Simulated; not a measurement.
One cell, run at 11 values of the k-point mesh.
System: AlNi$_{3}$ (Fm-3m, 4 atoms in the cell).
Method: DFT PBE, scalar-relativistic, plane waves, PAW; cutoff 420 eV, Gaussian smearing of 0.1 eV, no spin polarisation.
ΔE is the free energy less its value at the densest setting, 22×22×22.
Dashed lines or grey bands mark the tolerance: 1 meV/atom.
On logarithmic panels, open markers lie below the reference value and filled ones above.
Values: 1×1×1, 2×2×2, 4×4×4, 6×6×6, 8×8×8, 10×10×10, 12×12×12, 14×14×14, 16×16×16, 18×18×18 and 22×22×22.

Q: How do the results converge (to 1 meV/atom)?

A: The free energy is within 1 meV/atom of the densest setting's value from 10×10×10 on. It is off by 1700 meV/atom at 1×1×1, 6.2 meV/atom at 4×4×4 and 1.5 meV/atom at 8×8×8. The system is metallic at this level.

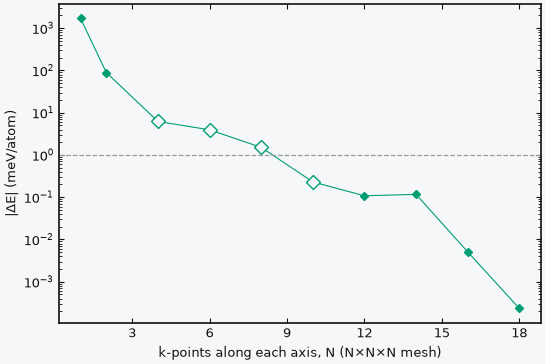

Timing: 11 timed runs behind this (PBE single point; inputs of 4 atoms) needed 0.82 to 22 s of wall time each (median 3.4 s), on one thread of Intel Xeon at 2.5 GHz (Skylake/Cascade Lake) or Intel Xeon at 2.7 GHz. The hosts were shared, and the program was a development build.
